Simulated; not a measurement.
# BN: a failed or faulty run and its cure

System: BN (8 atoms in the cell).
Method of the first run: DFT, PBE, dispersion d3bj, plane waves, PAW, no spin polarisation.

The structure derives from an entry of the Crystallography Open Database. Some settings of this run were made unusual or wrong on purpose. Text and figures count atoms from 1; the logs count them from 0 in places.

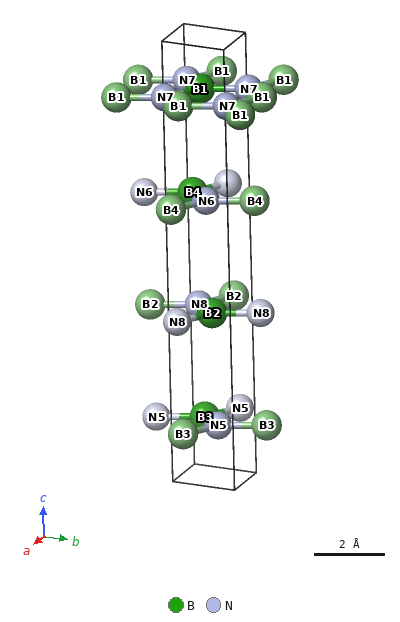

Fig. 1: The structure as given in the input (ball-and-stick view of the reduced cell, seen slightly off an axis; neighbours outside the cell are drawn fainter; atoms are numbered from 1 in the order of the input). An atom can appear more than once, as a periodic image. Near neighbours in the periodic cell (some may lie outside the picture): B has 3 N at 1.45 Å; N has 3 B at 1.45 Å.

### The input, the first run
```yaml
crystal:
  lattice:
    - [-2.5064381127, 0.0, 0.0]
    - [-1.2532190563, -2.1706390786, 0.0]
    - [-2.5065634346, -1.4471650737, 13.233694904]
  atoms:
    - { symbol: B, position: [-0.2500291667, -0.2500291667, 0.875] }
    - { symbol: B, position: [0.0833208333, 0.0833208333, 0.375] }
    - { symbol: B, position: [0.5833291667, 0.5833291667, 0.125] }
    - { symbol: B, position: [0.2499791667, 0.2499791667, 0.625] }
    - { symbol: "N", position: [0.2499958333, 0.2499958333, 0.125] }
    - { symbol: "N", position: [-0.0833541667, -0.0833541667, 0.625] }
    - { symbol: "N", position: [0.0833041667, 0.0833041667, 0.875] }
    - { symbol: "N", position: [0.4166541667, 0.4166541667, 0.375] }
basis:
  ecutwfc: 420
  ecutrho_ratio: 1
kpoints:
  mp_grid: { grid: [10, 10, 2] }
hamiltonian:
  xc: pbe
  dispersion: d3bj
scf:
  occupations: { method: gaussian, width: 0.05 }
  max_iter: 60
output:
  forces: true
  eigenvalues: true
  stress: true
```

Command:
```bash
dft run input.yaml --threads 2 --pin off --max-ram 5120MiB --backend cpu --events-out ev --progress --plain --runs-dir out
```

Hardware: 2 threads of Arm Neoverse V1, 24 GiB of memory available, shared host.

### Output, shortened to warnings, some set-up lines, iterations and results (the first run)
```
Warning: basis.ecutrho_ratio = 1 (ecutrho = 420 eV) is below the records' recommended 1680 eV
Basis set: ecut = 420 eV, 1401 PW (Γ), exchange–correlation on 32×32×144 points (8 copies of the dense FFT grid, shifted against one another)
Symmetry: 4 space group operations
k-points: 62 of 200
Initial density: superposition of atomic densities (neutral atoms: chi_scale 0, normalization atom), corrected by the library's trained network
[...]
SCF iter   1: F=—  HF=-2171.049008 eV  |F-HF|=—  |Δ(HF+E_count)|=         —  Δρ=3.15e-3  dr2=3.95e-3  ethr=1.77e-3  ⟨swp⟩=6.3  Hψ=7616  notcnv=0  defer=8
SCF iter   2: F=—  HF=-2171.051703 eV  |F-HF|=—  |Δ(HF+E_count)|=   2.69e-3  Δρ=1.17e-3  dr2=4.44e-4  ethr=1.24e-5  ⟨swp⟩=2.0  Hψ=3088  notcnv=0  defer=103
SCF iter   3: F=—  HF=-2171.052283 eV  |F-HF|=—  |Δ(HF+E_count)|=   5.80e-4  Δρ=6.51e-4  dr2=7.06e-5  ethr=1.39e-6  ⟨swp⟩=2.0  Hψ=2196  notcnv=0  defer=35
SCF iter   4: F=—  HF=-2171.049541 eV  |F-HF|=—  |Δ(HF+E_count)|=   2.74e-3  Δρ=1.38e-4  dr2=1.25e-5  ethr=2.21e-7  ⟨swp⟩=2.0  Hψ=2253  notcnv=0  defer=35
SCF iter   5: F=—  HF=-2171.049554 eV  |F-HF|=—  |Δ(HF+E_count)|=   1.23e-5  Δρ=3.64e-5  dr2=2.95e-7  ethr=3.91e-8  ⟨swp⟩=2.0  Hψ=2003  notcnv=0  defer=35
SCF iter   6: F=-2171.049555 eV  HF=-2171.049555 eV  |F-HF|=2.17e-7  |Δ(HF+E_count)|=   1.21e-6  Δρ=1.42e-5  dr2=4.05e-8  ethr=3.13e-10  ⟨swp⟩=8.5  Hψ=6342  notcnv=0
SCF 1 converged in 6 iterations: F = -2171.049555 eV  dr2 = 4.05e-8
SCF converged after 6 iterations
Free energy (F): -2171.049555 eV
Harris-Foulkes:  -2171.049555 eV  (|F-HF|=2.17e-7)
Internal energy: -2171.049555 eV  (E = F + TS)
E sigma→0 (E₀):  -2171.049555 eV
Fermi energy:    6.877579 eV
--- Per-component energies (eV) ---
  E_band       = -74.510154
  E_kinetic    = 733.801638
  E_local      = -1379.314882  (includes V_loc(G=0)·N_el)
  E_nonlocal   = 231.903654
  E_hartree    = 444.383424
  E_xc         = -369.360861
  E_vxc        = -458.081485  (∫ρ·V_xc dr)
  E_paw        = -827.586098  (= ΣΔE_a)
  E_vpaw       = -91.709625  (= ΣTr[D̂ρ^β])
  E_aug_tail   = 0.122761  (compensation charges beyond the density's cutoff)
  E_ewald      = -1003.866981
  E_disp       = -1.132210  (pairwise vdW)
  E_smearing   = -0.000000  (= −TS)
  E_closure    = 0.000000  (closes the sum)
  Σ components = -2171.049555   (vs F -2171.049555, Δ=0.00e0)
--- Forces (eV/Å), atoms counted from 1 ---
  atom   1  B     -0.00000933    -0.00000539    -0.01200881
  atom   2  B     -0.00011949    -0.00006899    -0.00771045
  atom   3  B      0.00000933     0.00000539     0.01200881
  atom   4  B      0.00011949     0.00006899     0.00771045
  atom   5  N      0.00007862     0.00004539     0.03675350
  atom   6  N     -0.00036653    -0.00021162     0.03532446
  atom   7  N     -0.00007862    -0.00004539    -0.03675350
  atom   8  N      0.00036653     0.00021162    -0.03532446
  max |Σ_I F_I| component: 0.00e0 eV/Å
--- Stress (GPa, compression-positive) ---
       -1.038572       0.000249       0.000420
        0.000249      -1.038860       0.000242
        0.000421       0.000243      -0.203155
  P = ⅓ Tr σ = -0.7602 GPa (-7.602 kbar)
settings of this run that can trade accuracy for cost: basis.ecutrho_ratio < 4. Do not mix this run's numbers with those of runs without the same settings; the input reference describes each key
```

### What should be changed in this input?

The input was spoiled on purpose: a density cutoff below the usual four times the waves' (`basis.ecutrho_ratio`). The density grid cannot represent the products of the waves. The run converged all the same; its numbers are those of the faulty input and shouldn't be used. Warnings of the run: the cutoff is below the recommended one.

A run of the same system that converges differs from this input as follows (lines with − go, lines with + come):
```diff
-  ecutrho_ratio: 1
-  max_iter: 60
```

### Output, shortened to warnings, some set-up lines, iterations and results (the second run)
```
Basis set: ecut = 420 eV, 1401 PW (Γ), exchange–correlation on 36×36×192 points (8 copies of the dense FFT grid, shifted against one another)
Symmetry: 4 space group operations
k-points: 62 of 200
Initial density: superposition of atomic densities (neutral atoms: chi_scale 0, normalization atom), corrected by the library's trained network
[...]
SCF iter   1: F=—  HF=-2170.736965 eV  |F-HF|=—  |Δ(HF+E_count)|=         —  Δρ=1.71e-3  dr2=1.16e-3  ethr=1.77e-3  ⟨swp⟩=6.5  Hψ=7709  notcnv=0  defer=7
SCF iter   2: F=—  HF=-2170.739937 eV  |F-HF|=—  |Δ(HF+E_count)|=   2.97e-3  Δρ=8.80e-4  dr2=2.29e-4  ethr=3.63e-6  ⟨swp⟩=2.0  Hψ=2954  notcnv=0  defer=42
SCF iter   3: F=—  HF=-2170.740376 eV  |F-HF|=—  |Δ(HF+E_count)|=   4.39e-4  Δρ=4.85e-4  dr2=3.21e-5  ethr=7.15e-7  ⟨swp⟩=2.0  Hψ=2015  notcnv=0  defer=15
SCF iter   4: F=—  HF=-2170.740757 eV  |F-HF|=—  |Δ(HF+E_count)|=   3.81e-4  Δρ=1.04e-4  dr2=4.44e-6  ethr=1.00e-7  ⟨swp⟩=2.0  Hψ=2234  notcnv=0  defer=15
SCF iter   5: F=—  HF=-2170.740769 eV  |F-HF|=—  |Δ(HF+E_count)|=   1.25e-5  Δρ=2.22e-5  dr2=2.99e-7  ethr=1.39e-8  ⟨swp⟩=2.0  Hψ=2161  notcnv=0  defer=15
SCF iter   6: F=-2170.740770 eV  HF=-2170.740770 eV  |F-HF|=6.64e-8  |Δ(HF+E_count)|=   3.86e-7  Δρ=1.02e-5  dr2=2.82e-8  ethr=3.13e-10  ⟨swp⟩=8.5  Hψ=6116  notcnv=0
SCF 1 converged in 6 iterations: F = -2170.740770 eV  dr2 = 2.82e-8
SCF converged after 6 iterations
Free energy (F): -2170.740770 eV
Harris-Foulkes:  -2170.740770 eV  (|F-HF|=6.64e-8)
Internal energy: -2170.740770 eV  (E = F + TS)
E sigma→0 (E₀):  -2170.740770 eV
Fermi energy:    6.870946 eV
--- Per-component energies (eV) ---
  E_band       = -75.134627
  E_kinetic    = 733.251955
  E_local      = -1377.659215  (includes V_loc(G=0)·N_el)
  E_nonlocal   = 231.200986
  E_hartree    = 443.450496
  E_xc         = -368.766007
  E_vxc        = -457.519370  (∫ρ·V_xc dr)
  E_paw        = -827.220201  (= ΣΔE_a)
  E_vpaw       = -91.313350  (= ΣTr[D̂ρ^β])
  E_aug_tail   = 0.000407  (compensation charges beyond the density's cutoff)
  E_ewald      = -1003.866981
  E_disp       = -1.132210  (pairwise vdW)
  E_smearing   = -0.000000  (= −TS)
  E_closure    = -0.000000  (closes the sum)
  Σ components = -2170.740770   (vs F -2170.740770, Δ=0.00e0)
--- Forces (eV/Å), atoms counted from 1 ---
  atom   1  B      0.00001283     0.00000741    -0.01409884
  atom   2  B      0.00000730     0.00000421     0.00075889
  atom   3  B     -0.00001283    -0.00000741     0.01409884
  atom   4  B     -0.00000730    -0.00000421    -0.00075889
  atom   5  N      0.00001338     0.00000773    -0.00731037
  atom   6  N      0.00000033     0.00000019    -0.00032178
  atom   7  N     -0.00001338    -0.00000773     0.00731037
  atom   8  N     -0.00000033    -0.00000019     0.00032178
  max |Σ_I F_I| component: 3.14e-18 eV/Å
--- Stress (GPa, compression-positive) ---
       -0.097004      -0.000158       0.000672
       -0.000158      -0.096821       0.000388
        0.000671       0.000388       0.053830
  P = ⅓ Tr σ = -0.0467 GPa (-0.467 kbar)
```

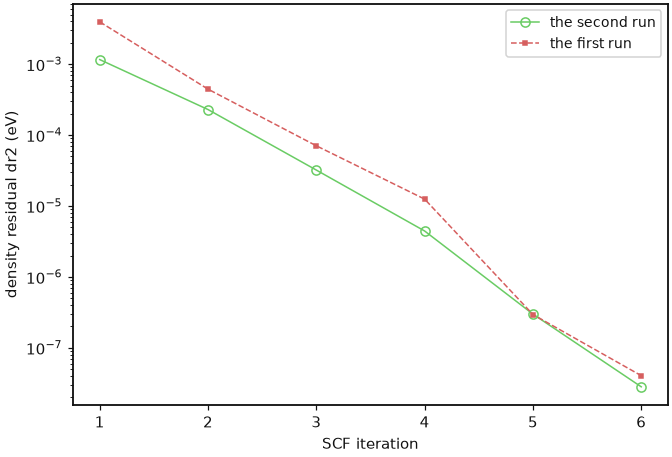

Fig. 2: Convergence of the two runs: density residual dr2 against the SCF iteration. The second run takes 6 iterations in all, and the first run takes 6.

### The two runs side by side

| quantity | the first run | the second run |
| --- | --- | --- |
| outcome | converged | converged |
| free energy per atom (eV) | −271.3812 | −271.3426 |
| gap on the mesh (eV) | 4.14 | 4.14 |
| pressure (GPa) | −0.76 | −0.05 |
| largest force (eV/Å) | 0.037 | 0.014 |
| SCF iterations | 6 | 6 |
| irreducible k-points | 62 | 62 |
| plane waves at Γ | 1401 | 1401 |
| wall time (shared host) | 3.8 s | 2.7 s |

The free energy of the second run is 38.6 meV per atom higher, which comes mainly from the change of cutoff or grids; a solver setting shouldn't move a converged energy. The pressure goes from −0.76 to −0.05 GPa. The largest force goes from 0.037 to 0.014 eV/Å. The number of SCF iterations is the same.
